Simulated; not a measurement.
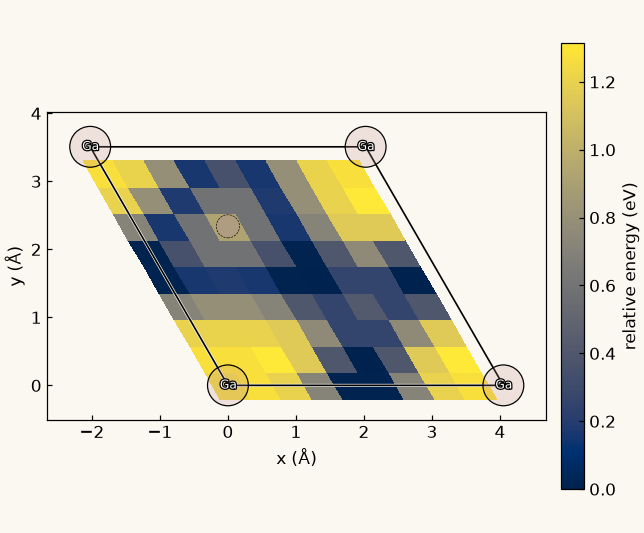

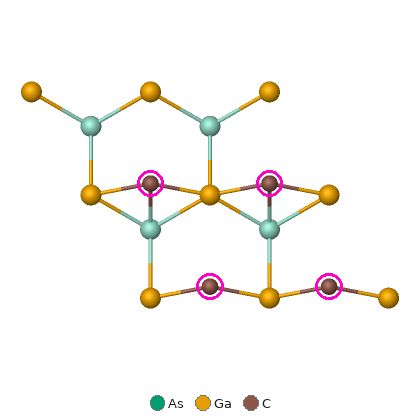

Energy landscape of C on a GaAs(001) slab cut from the P6_3mc phase, its upper half relaxed before the scan (8 atoms of substrate and one adsorbate in a 1 × 1 cell). C is moved over the surface cell; relaxed at each place: the height of the adsorbate's atoms; substrate rigid; the origin of the map has the adsorbate above Ga8. Places are given modulo a cell vector. The map is drawn in real space over the plane of the surface. The scan uses a 9 × 9 grid; 19 points were computed and 62 follow by symmetry. Energies are in eV, from the lowest grid point. Energies and slopes of some neighbouring points disagree (a jump in structure or state, or too coarse a mesh). At some places the adsorbate sinks to or below the level of the top layer. The magnetic moment jumps between some neighbouring points. With one adsorbate in each 1 × 1 cell, its nearest image is 4.0 Å away, so neighbouring adsorbates interact. The calculation used an electronic-structure code, DFT PBE, scalar-relativistic, plane waves, PAW. Settings: cutoff 420 eV, k-mesh 9×9×1, gaussian smearing 0.05 eV, spin-polarised.

Drawn: one coloured cell a grid point, labelled circles for the atoms of the top layer and small ones for the second layer, the outline of one cell of the plane. The second picture is the structure at the lowest point; rings mark the moved atoms.

Q: Where are the lowest and the highest points?

A: The lowest grid point is at (5/9, 1/9) of the cell vectors [nearest 1 As at 1.97 Å]. The same energy is found at (5/9, 4/9) of the cell vectors [nearest 1 As at 1.97 Å]; (8/9, 4/9) of the cell vectors [nearest 1 As at 1.97 Å]. The highest grid point, (2/9, 1/9) of the cell vectors [nearest 1 Ga at 2.01 Å], lies 1.31 eV above the lowest. At the lowest point the adsorbate has 1 As at 1.97 Å as nearest neighbours, at the highest 1 Ga at 2.01 Å. Its relaxed height above the top atom is 0.46 Å at the lowest and 1.85 Å at the highest point.

Each point was launched as `dft run input.yaml --threads 4 --pin off --max-ram 12288MiB --backend cpu --events-out ev --progress --plain --runs-dir out`. The whole map (19 points run) took 52 min on 4 threads of Intel(R) Xeon(R) 6975P-C (Granite Rapids) (shared host).

PAW datasets: the set soft_1.
